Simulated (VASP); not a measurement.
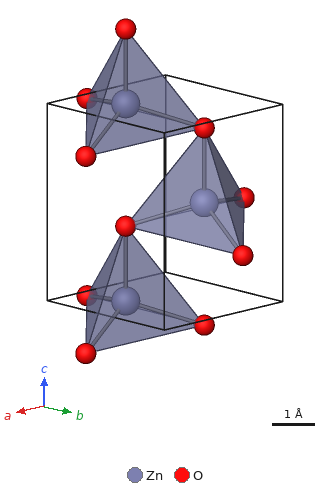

Figure 1. The starting structure (polyhedral view of the cell of the calculation, seen at an oblique angle; polyhedra are completed across the faces of the cell).

Geometry relaxation, with input and output: ZnO (part 1 of 3)

System: ZnO (4 atoms in the cell).
Method: Kohn-Sham DFT of a periodic cell, AM05, VASP PAW PBE potentials, recommended, no spin polarisation (VASP 6.6.1).

The structure derives from an entry of the Crystallography Open Database.

OSZICAR:
```
N       E                     dE             d eps       ncg     rms          rms(c)
DAV:   1     0.311755291928E+03    0.31176E+03   -0.20662E+04  1592   0.264E+03
DAV:   2     0.117505098736E+02   -0.30000E+03   -0.28955E+03  1692   0.476E+02
DAV:   3    -0.206648496962E+02   -0.32415E+02   -0.32159E+02  1818   0.163E+02
DAV:   4    -0.213637306012E+02   -0.69888E+00   -0.69772E+00  1788   0.248E+01
DAV:   5    -0.213694505884E+02   -0.57200E-02   -0.57195E-02  1806   0.218E+00    0.141E+01
DAV:   6    -0.185099748158E+02    0.28595E+01   -0.10052E+01  2858   0.705E+01    0.910E+00
DAV:   7    -0.186399072605E+02   -0.12993E+00   -0.22543E+00  1658   0.180E+01    0.533E+00
DAV:   8    -0.186550128987E+02   -0.15106E-01   -0.70767E-01  2388   0.849E+00    0.167E+00
DAV:   9    -0.186008331046E+02    0.54180E-01   -0.15140E-01  2542   0.721E+00    0.348E-01
DAV:  10    -0.186037712854E+02   -0.29382E-02   -0.52955E-02  1626   0.176E+00    0.165E-01
DAV:  11    -0.186037115542E+02    0.59731E-04   -0.21902E-03  2124   0.830E-01    0.480E-02
DAV:  12    -0.186037718757E+02   -0.60321E-04   -0.30476E-04  2020   0.390E-01    0.297E-02
DAV:  13    -0.186037727143E+02   -0.83862E-06   -0.50052E-05  1808   0.150E-01    0.121E-02
DAV:  14    -0.186037753056E+02   -0.25913E-05   -0.17988E-05  1728   0.447E-02    0.632E-03
DAV:  15    -0.186037747806E+02    0.52497E-06   -0.19539E-06  1316   0.132E-02
   1 F= -.18603775E+02 E0= -.18603775E+02  d E =-.186038E+02
       N       E                     dE             d eps       ncg     rms          rms(c)
DAV:   1    -0.186104285715E+02   -0.66533E-02   -0.49156E-01  1596   0.629E+00    0.595E-01
DAV:   2    -0.186072286832E+02    0.31999E-02   -0.26694E-02  1914   0.253E+00    0.328E-01
DAV:   3    -0.186050104212E+02    0.22183E-02   -0.17721E-03  2258   0.708E-01    0.104E-01
DAV:   4    -0.186048366695E+02    0.17375E-03   -0.81485E-04  1978   0.337E-01    0.202E-02
DAV:   5    -0.186048442656E+02   -0.75961E-05   -0.11917E-04  1620   0.119E-01    0.988E-03
DAV:   6    -0.186048441227E+02    0.14293E-06   -0.32130E-06  1620   0.628E-02
   2 F= -.18604844E+02 E0= -.18604844E+02  d E =-.106934E-02
       N       E                     dE             d eps       ncg     rms          rms(c)
DAV:   1    -0.186051484055E+02   -0.30414E-03   -0.20815E-02  1584   0.128E+00    0.122E-01
DAV:   2    -0.186050119077E+02    0.13650E-03   -0.11139E-03  1920   0.517E-01    0.674E-02
DAV:   3    -0.186049181500E+02    0.93758E-04   -0.75996E-05  2238   0.145E-01    0.212E-02
DAV:   4    -0.186049110579E+02    0.70921E-05   -0.34258E-05  1978   0.690E-02    0.414E-03
DAV:   5    -0.186049113121E+02   -0.25421E-06   -0.49105E-06  1576   0.240E-02
   3 F= -.18604911E+02 E0= -.18604911E+02  d E =-.113653E-02
       N       E                     dE             d eps       ncg     rms          rms(c)
DAV:   1    -0.186049128523E+02   -0.17944E-05   -0.12355E-04  1596   0.104E-01    0.978E-03
DAV:   2    -0.186049120029E+02    0.84940E-06   -0.73135E-06  1860   0.435E-02
   4 F= -.18604912E+02 E0= -.18604912E+02  d E =-.113722E-02
       N       E                     dE             d eps       ncg     rms          rms(c)
DAV:   1    -0.186049490262E+02   -0.36174E-04   -0.44108E-03  1584   0.592E-01    0.581E-02
DAV:   2    -0.186049162567E+02    0.32770E-04   -0.23220E-04  1920   0.235E-01    0.321E-02
DAV:   3    -0.186048947601E+02    0.21497E-04   -0.17359E-05  2252   0.708E-02    0.980E-03
DAV:   4    -0.186048932271E+02    0.15330E-05   -0.76330E-06  1688   0.325E-02    0.197E-03
DAV:   5    -0.186048933208E+02   -0.93703E-07   -0.11765E-06   798   0.127E-02
   5 F= -.18604893E+02 E0= -.18604893E+02  d E =-.111854E-02
       N       E                     dE             d eps       ncg     rms          rms(c)
DAV:   1    -0.186049416270E+02   -0.48400E-04   -0.27583E-03  1584   0.472E-01    0.447E-02
DAV:   2    -0.186049235486E+02    0.18078E-04   -0.15105E-04  1908   0.190E-01    0.246E-02
DAV:   3    -0.186049110684E+02    0.12480E-04   -0.99581E-06  2184   0.532E-02    0.787E-03
DAV:   4    -0.186049100835E+02    0.98486E-06   -0.44644E-06  1572   0.256E-02
   6 F= -.18604910E+02 E0= -.18604910E+02  d E =-.113530E-02
       N       E                     dE             d eps       ncg     rms          rms(c)
DAV:   1    -0.186052672910E+02   -0.35622E-03   -0.87881E-03  2072   0.143E+00    0.135E-01
DAV:   2    -0.186049942045E+02    0.27309E-03   -0.13755E-03  2030   0.707E-01    0.537E-02
DAV:   3    -0.186049569360E+02    0.37269E-04   -0.29588E-05  2352   0.140E-01    0.302E-02
DAV:   4    -0.186049429651E+02    0.13971E-04   -0.24090E-05  2282   0.633E-02    0.459E-03
DAV:   5    -0.186049429620E+02    0.30805E-08   -0.41622E-06  1570   0.232E-02
   7 F= -.18604943E+02 E0= -.18604943E+02  d E =-.328784E-04
       N       E                     dE             d eps       ncg     rms          rms(c)
DAV:   1    -0.186052435835E+02   -0.30062E-03   -0.81427E-03  2072   0.137E+00    0.131E-01
DAV:   2    -0.186049876455E+02    0.25594E-03   -0.12710E-03  2036   0.678E-01    0.518E-02
DAV:   3    -0.186049527693E+02    0.34876E-04   -0.27394E-05  2332   0.136E-01    0.291E-02
DAV:   4    -0.186049397137E+02    0.13056E-04   -0.22566E-05  2276   0.620E-02    0.443E-03
DAV:   5    -0.186049397170E+02   -0.32924E-08   -0.39210E-06  1500   0.226E-02
   8 F= -.18604940E+02 E0= -.18604940E+02  d E =-.296334E-04
       N       E                     dE             d eps       ncg     rms          rms(c)
DAV:   1    -0.186049732798E+02   -0.33566E-04   -0.79189E-04  2072   0.439E-01    0.403E-02
DAV:   2    -0.186049486085E+02    0.24671E-04   -0.12422E-04  2030   0.212E-01    0.162E-02
DAV:   3    -0.186049453367E+02    0.32718E-05   -0.18377E-06  1186   0.420E-02    0.932E-03
DAV:   4    -0.186049442648E+02    0.10719E-05   -0.36438E-06  1378   0.215E-02    0.139E-03
DAV:   5    -0.186049442788E+02   -0.14035E-07   -0.40397E-07   792   0.753E-03
   9 F= -.18604944E+02 E0= -.18604944E+02  d E =-.341953E-04
       N       E                     dE             d eps       ncg     rms          rms(c)
DAV:   1    -0.186049820107E+02   -0.37746E-04   -0.96680E-04  2072   0.474E-01    0.451E-02
DAV:   2    -0.186049509332E+02    0.31077E-04   -0.15096E-04  2042   0.234E-01    0.179E-02
DAV:   3    -0.186049468926E+02    0.40406E-05   -0.24321E-06  1354   0.472E-02    0.102E-02
DAV:   4    -0.186049455565E+02    0.13361E-05   -0.40951E-06  1450   0.234E-02    0.152E-03
DAV:   5    -0.186049455915E+02   -0.34999E-07   -0.60192E-07   792   0.958E-03
  10 F= -.18604946E+02 E0= -.18604946E+02  d E =-.355079E-04
       N       E                     dE             d eps       ncg     rms          rms(c)
DAV:   1    -0.186049811086E+02   -0.35552E-04   -0.65347E-03  1584   0.660E-01    0.345E-02
DAV:   2    -0.186049762259E+02    0.48826E-05   -0.12892E-04  1824   0.143E-01    0.201E-02
DAV:   3    -0.186049693922E+02    0.68338E-05   -0.47433E-06  1694   0.320E-02    0.733E-03
DAV:   4    -0.186049685577E+02    0.83443E-06   -0.21259E-06  1104   0.163E-02
  11 F= -.18604969E+02 E0= -.18604969E+02  d E =-.229663E-04
```

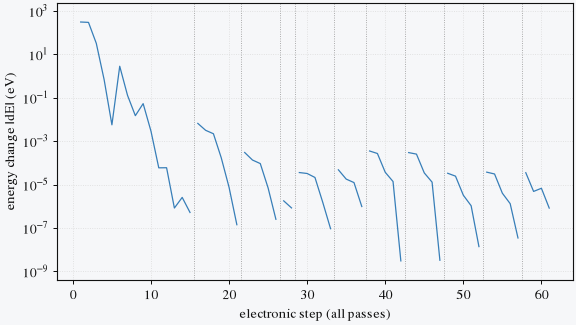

Figure 2. Convergence of the self-consistent field: energy change |dE| against the electronic step. Each stretch between dotted lines is the SCF of one geometry step of a relaxation. The 11 ionic steps take 2 to 15 electronic steps each. The density is held fixed in the first few steps, and dE rises again when its update begins.

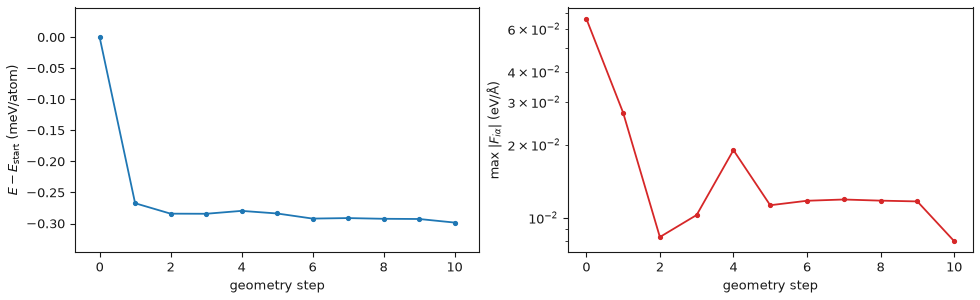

Figure 3. Progress of the relaxation, step by step (steps are counted from 0). No atom moves by more than 0.005 Å relative to the cell. Among the contacts that change: Zn1–O4 1.973 → 1.984 Å. The space group stays P6_3mc (No. 186). The energy falls by 0.3 meV per atom in 10 geometry steps. The largest force component goes from 0.066 to 0.008 eV/Å. (Atoms are counted from 1 in the order of the input.)

Parts of OUTCAR:
```
PREC = Accurate
   ENCUT = 600
   EDIFF = 1E-6
   ISMEAR = 0
   LREAL = False
   LASPH = True
   NELM = 80
   ISIF = 3
   GGA = AM
   IBRION = 2
   NSW = 90
   EDIFFG = -0.01

 ion  position               nearest neighbor table
   1  0.333  0.667  0.500-   4 1.97   3 1.98   3 1.98   3 1.98
   2  0.667  0.333  0.000-   3 1.97   4 1.98   4 1.98   4 1.98
   3  0.667  0.333  0.379-   2 1.97   1 1.98   1 1.98   1 1.98
   4  0.333  0.667  0.879-   1 1.97   2 1.98   2 1.98   2 1.98

  LATTYP: Found a hexagonal cell.
 ALAT       =     3.2493080000
 C/A-ratio  =     1.6020977390

  Lattice vectors:

 A1 = (   3.2493080000,   0.0000000000,   0.0000000000)
 A2 = (  -1.6246540000,   2.8139832727,   0.0000000000)
 A3 = (   0.0000000000,   0.0000000000,   5.2057090000)

Analysis of symmetry for initial positions (statically):
=====================================================================
 Subroutine PRICEL returns:
 Original cell was already a primitive cell.

 Routine SETGRP: Setting up the symmetry group for a
 hexagonal supercell.

 Subroutine GETGRP returns: Found 12 space group operations
 (whereof  6 operations were pure point group operations)
 out of a pool of 24 trial point group operations.

The static configuration has the point symmetry C_3v.
 The point group associated with its full space group is C_6v.

Analysis of symmetry for dynamics (positions and initial velocities):
=====================================================================
 Subroutine PRICEL returns:
 Original cell was already a primitive cell.

 Routine SETGRP: Setting up the symmetry group for a
 hexagonal supercell.

 Subroutine GETGRP returns: Found 12 space group operations
 (whereof  6 operations were pure point group operations)
 out of a pool of 24 trial point group operations.

The dynamic configuration has the point symmetry C_3v.
 The point group associated with its full space group is C_6v.

 Subroutine INISYM returns: Found 12 space group operations
 (whereof  6 operations are pure point group operations),
 and found     1 'primitive' translations

----------------------------------------------------------------------------------------

                                     Primitive cell

  volume of cell :      47.5984

  direct lattice vectors                    reciprocal lattice vectors
     3.249308000  0.000000000  0.000000000     0.307757836  0.177684070  0.000000000
    -1.624654000  2.813983273  0.000000000     0.000000000  0.355368139  0.000000000
     0.000000000  0.000000000  5.205709000     0.000000000  0.000000000  0.192096792

  length of vectors
     3.249308000  3.249308000  5.205709000     0.355368139  0.355368139  0.192096792

  position of ions in fractional coordinates (direct lattice)
     0.333333333  0.666666667  0.500000000
     0.666666667  0.333333333  0.000000000
     0.666666667  0.333333333  0.379010000
     0.333333333  0.666666667  0.879010000

  ion indices of the primitive-cell ions
   primitive index   ion index
                 1           1
                 2           2
                 3           3
                 4           4

----------------------------------------------------------------------------------------

 KPOINTS: regular mesh

Automatic generation of k-mesh.
 Grid dimensions read from file:
 generate k-points for:    9    9    5

 Generating k-lattice:

  Cartesian coordinates                     Fractional coordinates (reciprocal lattice)
     0.034195315  0.019742674  0.000000000     0.111111111  0.000000000  0.000000000
     0.000000000  0.039485349  0.000000000     0.000000000  0.111111111  0.000000000
     0.000000000  0.000000000  0.038419358     0.000000000  0.000000000  0.200000000

  Length of vectors
     0.039485349  0.039485349  0.038419358

  Shift w.r.t. Gamma in fractional coordinates (k-lattice)
     0.000000000  0.000000000  0.000000000

 Subroutine IBZKPT returns following result:
 ===========================================

 Found     36 irreducible k-points:

 Following reciprocal coordinates:
            Coordinates               Weight
  0.000000  0.000000  0.000000      1.000000
  0.111111  0.000000  0.000000      6.000000
  0.222222  0.000000  0.000000      6.000000
  0.333333  0.000000  0.000000      6.000000
  0.444444  0.000000  0.000000      6.000000
  0.111111  0.111111  0.000000      6.000000
  0.222222  0.111111  0.000000     12.000000
  0.333333  0.111111  0.000000     12.000000
  0.444444  0.111111  0.000000      6.000000
  0.222222  0.222222  0.000000      6.000000
  0.333333  0.222222  0.000000     12.000000
  0.333333  0.333333  0.000000      2.000000
  0.000000  0.000000  0.200000      2.000000
  0.111111  0.000000  0.200000     12.000000
  0.222222  0.000000  0.200000     12.000000
  0.333333  0.000000  0.200000     12.000000
  0.444444  0.000000  0.200000     12.000000
  0.111111  0.111111  0.200000     12.000000
  0.222222  0.111111  0.200000     24.000000
  0.333333  0.111111  0.200000     24.000000
  0.444444  0.111111  0.200000     12.000000
  0.222222  0.222222  0.200000     12.000000
  0.333333  0.222222  0.200000     24.000000
  0.333333  0.333333  0.200000      4.000000
 [... further k-points ...]
```

Timing: the AM05 cell relaxation behind this (4 atoms in its input) took 1.8 min on one MPI rank of Intel Xeon 6975P-C (Granite Rapids). The command was `mpirun -np 1 vasp_std > vasp.out`. The host was shared with other jobs.
